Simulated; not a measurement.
The coordinates of a crystal:

```cif
data_structure
_symmetry_space_group_name_H-M 'P 1'
_symmetry_Int_Tables_number 1
_cell_length_a 3.8319
_cell_length_b 7.4096
_cell_length_c 27.3703
_cell_angle_alpha 90.000
_cell_angle_beta 90.000
_cell_angle_gamma 104.986
_cell_volume 750.69
loop_
_atom_site_label
_atom_site_type_symbol
_atom_site_fract_x
_atom_site_fract_y
_atom_site_fract_z
_atom_site_occupancy
Si1 Si 0.52164 0.03876 0.29703 1
Si2 Si 0.11401 0.22413 0.29386 1
Si3 Si 0.35917 0.71921 0.31224 1
Si4 Si 0.84884 0.69911 0.36195 1
Si5 Si 0.11868 0.23651 0.38064 1
Si6 Si 0.70464 0.40908 0.40399 1
Si7 Si 0.97099 0.94251 0.42082 1
Si8 Si 0.45779 0.91607 0.47075 1
Si9 Si 0.72575 0.45127 0.48887 1
Si10 Si 0.31167 0.62352 0.51113 1
Si11 Si 0.57963 0.15873 0.52925 1
Si12 Si 0.06642 0.13229 0.57918 1
Si13 Si 0.33276 0.66571 0.59601 1
Si14 Si 0.91872 0.83828 0.61936 1
Si15 Si 0.18855 0.37569 0.63805 1
Si16 Si 0.67822 0.35559 0.68776 1
Si17 Si 0.92337 0.85067 0.70614 1
Si18 Si 0.51575 0.03603 0.70297 1
```

Q: Interpret the file: composition, symmetry and coordination.

A: The element is silicon. The cell holds 18 atoms. The contacts within bonding distance build Si layers parallel to (001).

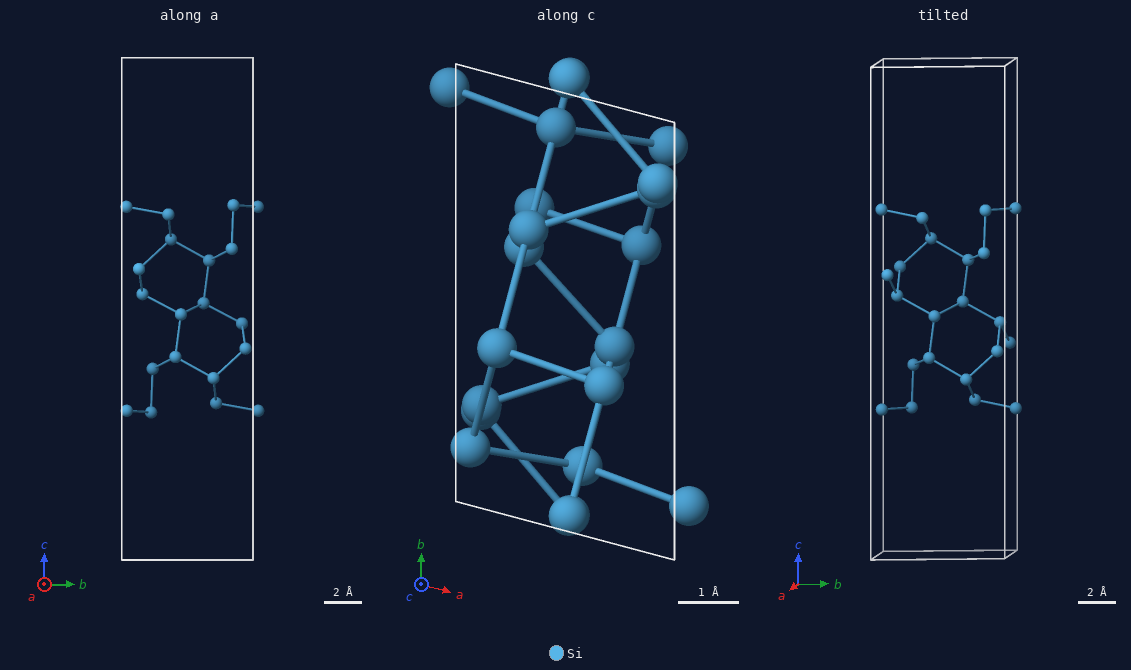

Drawn in the ball-and-stick manner and seen along the a axis, along the c axis and slightly off an axis. One simulation cell is outlined, and atoms on its boundary appear in each equivalent place.

The starting point was a structure based on an entry of the Materials Project, from which, or from its relaxed cell, a slab was cut. The atoms were relaxed in a fixed cell with DFT r2SCAN, scalar-relativistic, plane waves, PAW.

The r2SCAN relaxation behind this (18 atoms in its input) took 5.2 min on 2 threads of Intel Xeon 6975P-C (Granite Rapids), with a peak memory of 2.3 GiB. The command was `dft run input.yaml --threads 2 --pin off --max-ram 5120MiB --backend cpu --events-out ev --progress --plain --runs-dir out`. The host was shared, so the time is rough. The program was a development build.
